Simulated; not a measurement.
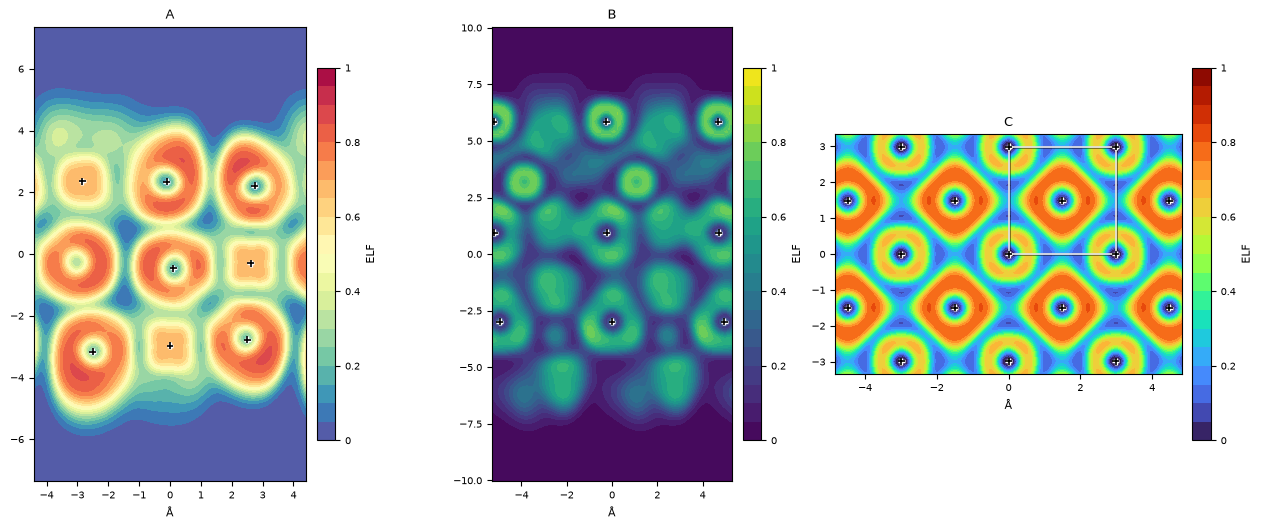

The ELF of 3 systems, each on a plane through atoms (crosses mark nuclei in the plane).

Computed with DFT PBEsol, scalar-relativistic, plane waves, PAW.

System 1: TiC, the (001) plane of the conventional cell. Space group I4/mmm; computed without spin polarisation.

```
Ti C
1.0
     2.11206   -2.11206    0.00000
     2.11206    2.11206    0.00000
     0.00000    0.00000    4.43532
Ti C
2 2
Cartesian
  0.0000 0.0000 0.0000
  2.1121 0.0000 2.2177
  2.1121 0.0000 0.0000
  0.0000 0.0000 2.2177
```

System 2: BPt$_{3}$Se$_{6}$ (slab), the (110) plane of the calculation cell, a cut from vacuum to vacuum. Relaxed with some atoms or directions held in place (force components of up to 0.9 eV/Å remain); computed without spin polarisation.

```cif
data_structure
_symmetry_space_group_name_H-M 'P 1'
_symmetry_Int_Tables_number 1
_cell_length_a 3.7607
_cell_length_b 6.1478
_cell_length_c 24.8055
_cell_angle_alpha 90.000
_cell_angle_beta 90.000
_cell_angle_gamma 107.810
_cell_volume 546.02
loop_
_atom_site_label
_atom_site_type_symbol
_atom_site_fract_x
_atom_site_fract_y
_atom_site_fract_z
_atom_site_occupancy
Se1 Se 0.98678 0.97355 0.34267 1
Pt1 Pt 0.34519 0.69038 0.35059 1
Se2 Se 0.70360 0.40721 0.35852 1
Se3 Se 0.33197 0.66393 0.45176 1
Pt2 Pt 0.68834 0.37798 0.45809 1
Se4 Se 0.04393 0.08997 0.45944 1
Se5 Se 0.67536 0.34944 0.55962 1
Pt3 Pt 0.02603 0.05469 0.56539 1
Se6 Se 0.34704 0.70973 0.56491 1
B1 B 0.50617 0.01315 0.59758 1
```

System 3: NbAs$_{2}$ (slab), the (11̄0) plane of the calculation cell, a cut from vacuum to vacuum. Not relaxed (largest force 1.5 eV/Å).

```
CELL_PARAMETERS angstrom
3.36132 0.00000 0.00000
-1.68066 4.66652 0.00000
0.00000 0.00000 26.67599
ATOMIC_POSITIONS crystal
As 0.55658 0.07650 0.28115
As 0.29733 0.55799 0.29551
Nb 0.70816 0.37965 0.36561
As 0.99223 0.94779 0.38781
As 0.27030 0.50393 0.44275
Nb 0.55437 0.07207 0.46495
As 0.96520 0.89374 0.53505
As 0.70595 0.37523 0.54941
Nb 0.11678 0.19689 0.61951
As 0.40085 0.76503 0.64171
As 0.67892 0.32118 0.69665
Nb 0.96299 0.88931 0.71885
```

### Which map belongs to which system?

Panel A is system 2, BPt$_{3}$Se$_{6}$: the plane holds Se and Pt. Pt–Se (2.48 Å): the ELF is about 0.50 at the midpoint. Panel B is system 3, NbAs$_{2}$: the plane holds As and Nb. Panel C is system 1, TiC: the plane holds Ti and C. Ti–C (2.11 Å): the ELF peaks at about 0.80 in the valence shell of C, 0.7 Å from its nucleus, and is about 0.30 at the midpoint.

Wall time of the runs: PBEsol single point (2 runs, 2 to 12 atoms), 16 s to 2.1 min each on one thread; PBEsol relaxation (10 atoms), 3.1 min on 4 threads. They ran on AMD EPYC 9R45 (Zen 5) or Intel Xeon Platinum 8488C (Sapphire Rapids). Launch command of the longest: `dft run input.yaml --threads 4 --pin off --max-ram 10240MiB --backend cpu --events-out ev --progress --plain --runs-dir out`. Each time covers all that its run computed. The hosts were shared, and the program was a development build.
